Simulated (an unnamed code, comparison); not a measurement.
System: SrRu₂As₂ (ThCr2Si2-type tetragonal), space group I4/mmm (No. 139).

Computed with the unnamed code: density functional and related methods for the ideal system with static nuclei, beside a published experiment.

The measurement: from powder XRD refined structure; polycrystalline, solid state reaction.

Settings: LDA: 420 eV, k mesh 12×12×12, own relaxed cell; PBE: 420 eV, k mesh 12×12×12, own relaxed cell; PBE+D3(BJ): 420 eV, k mesh 12×12×12, own relaxed cell; PBEsol: 420 eV, k mesh 12×12×12, own relaxed cell; r2SCAN: 500 eV, k mesh 12×12×12, own relaxed cell.

What does the calculation give for the angle As–Ru–As by several levels of theory beside the measured value? The cases: LDA; PBE; PBE+D3(BJ); PBEsol; r2SCAN.

The measured value is 118.4 °. About equally near: PBE; r2SCAN. From nearest to farthest: PBE 118.8 (+0.4); r2SCAN 118.9 (+0.5); PBEsol 119.1 (+0.7); PBE+D3(BJ) 119.5 (+1.1); LDA 119.7 (+1.3) (values in °). All levels lie above the measurement.

```json
{"source": "LDA", "bond angle (°)": "119.7"}
{"source": "PBE", "bond angle (°)": "118.8"}
{"source": "PBE+D3(BJ)", "bond angle (°)": "119.5"}
{"source": "PBEsol", "bond angle (°)": "119.1"}
{"source": "r2SCAN", "bond angle (°)": "118.9"}
{"source": "measured", "bond angle (°)": "118.4"}
```

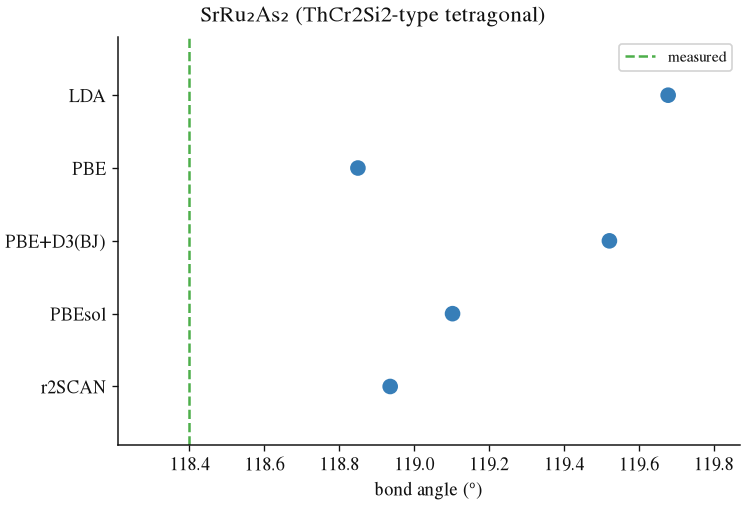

Keep in mind: about the measurement: derived from the refined lattice parameters and As z coordinate; about the measurement and the calculation: same angle at Ru, the one that occurs twice in the RuAs₄ tetrahedron; runs made as convergence tests (coarser mesh, lower cutoff, thinner slab) are left out here.

Notes kept with the whole set of runs made for this paper; some concern runs or levels that aren't shown here:
- Warning in the output of PBE, cutoff lowered to 240 eV probe on 6×6×6, PBE, cutoff lowered to 240 eV relax on 12×12×12, PBE, cutoff lowered to 240 eV tight on 12×12×12: Warning: basis.ecutwfc = 240 eV is below the records' recommended 420 eV, and the density's cutoff is lower with it unless basis.ecutrho_ratio is high enough to keep the records' density cutoff: compare with a run at a higher cutoff
- The PBE, cutoff lowered to 240 eV run 'elastic' ended as timeout.
- The PBE, cutoff lowered to 240 eV run 'relax at fixed volume' ended as timeout.
- The levels marked 'coarse k mesh' or 'cutoff lowered' are unconverged on purpose, to show what the saving costs.
- The runs used are flagged as follows: the cutoff lies below the one recommended for the datasets (PBE, cutoff lowered to 240 eV probe on 6×6×6, PBE, cutoff lowered to 240 eV relax on 12×12×12, PBE, cutoff lowered to 240 eV tight on 12×12×12).
- The levels differ in their occupations: smearing of 0.15 eV for PBE, coarse k mesh, PBE, PBEsol, r2SCAN; smearing of 0.1 eV for PBE, cutoff lowered to 240 eV, LDA, PBE+D3(BJ).

Timing: 19 of the runs behind this (unnamed code; inputs of 5 atoms) needed 5.9 s to 49 min of wall time each (median 4.5 min), on 1 to 4 threads of various AMD EPYC and Arm Neoverse processors. Among them: r2SCAN single point, 5.9 s on 4 threads; PBEsol single point, 8.9 s on 2 threads; PBE cell relaxation (5 runs), 36 s to 26 min each on 1 to 2 threads; LDA cell relaxation, 5.7 min on 2 threads; r2SCAN elastic-constant run, 27 min on 4 threads; PBEsol elastic-constant run, 44 min on 2 threads. Launch command of the longest: `dft run input.yaml --threads 2 --pin off --max-ram 5120MiB --backend cpu --events-out ev --progress --plain --runs-dir out`. This isn't a like-for-like benchmark. The hosts were shared, so the times are rough. The unnamed code was a development build.
